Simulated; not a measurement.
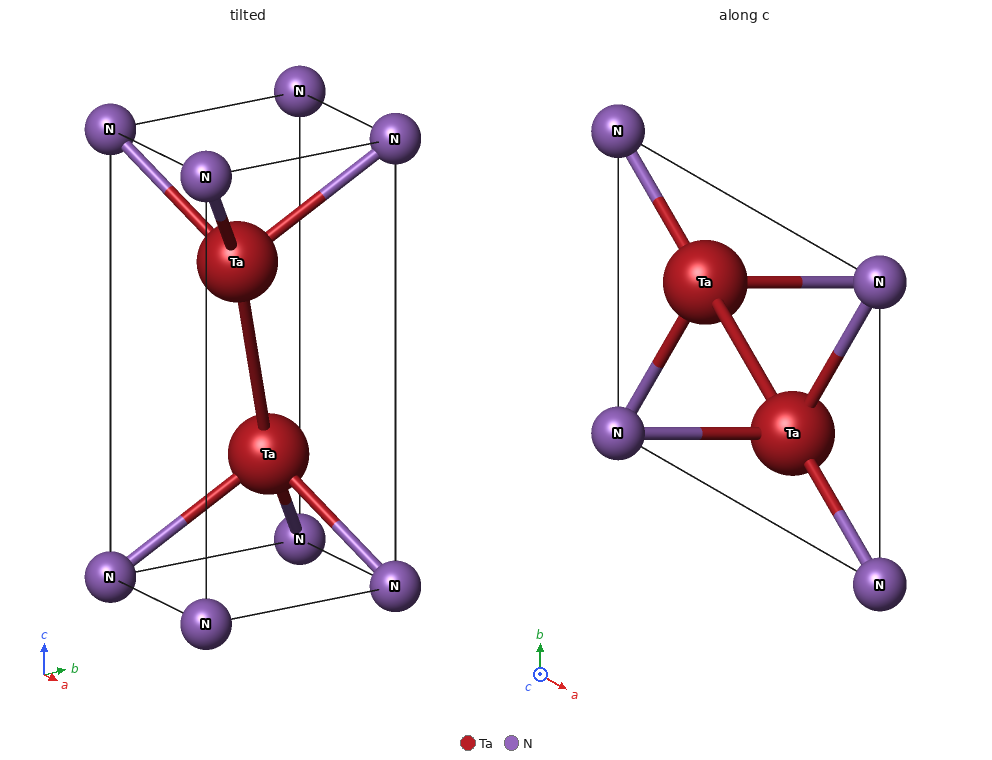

View slightly off an axis and along the c axis, drawn as a ball-and-stick model. The conventional unit cell is outlined; an atom on or near a face, edge or corner is repeated at each equivalent position. Cell: a = 3.08 Å, b = 3.08 Å, c = 4.82 Å, α = 90.00°, β = 90.00°, γ = 120.00°.

It goes back to a structure listed in the Materials Project. Earlier steps of the study may have refined or changed the cell and positions. It was run through an electronic-structure code as a DFT input.

> State composition, symmetry and coordination.

The solid is Ta2N. Its lattice is primitive hexagonal, its space group P-3m1 (No. 164). With Z = 1, the cell contains 2 Ta, 1 N. The numbers of neighbours within bonding distance are Ta 15 and N 6.

Method used: DFT PBEsol, scalar-relativistic, plane waves, PAW. It ran with 420 eV cutoff, an 18×18×10 k-point mesh, Gaussian smearing of 0.1 eV, no spin polarisation.

> Is the electronic structure metallic or gapped?

No gap: in this calculation bands cross the Fermi level.

> What charge does Bader's analysis assign to each element?

Ta +0.88 e; N -1.77 e.

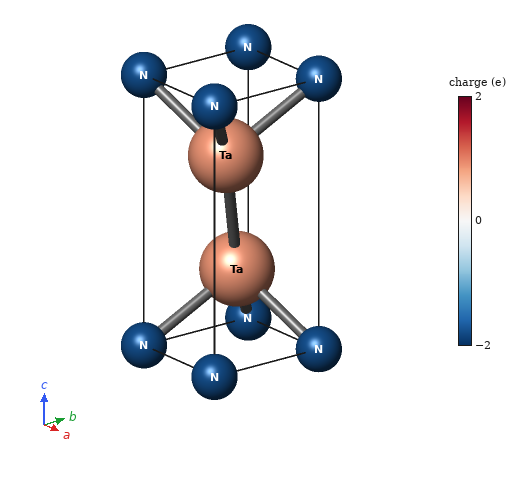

The atoms coloured by those charges. The run's cell of 3 atoms is drawn.

> Is this an equilibrium geometry for the method given?

Yes. All forces vanish to within 0.01 eV/Å. The pressure is 0.0 GPa, close to zero.

Time and hardware: the PBEsol single point behind this (3 atoms in its input) took 3 min of wall time on one thread of Intel Xeon at 2.5 GHz (Skylake/Cascade Lake), with a peak memory of 0.77 GiB. Command: `dft run input.yaml --threads 1 --pin off --max-ram 2560MiB --backend cpu --events-out ev --progress --plain --runs-dir out`. The host was shared with other jobs. The program was a development build.
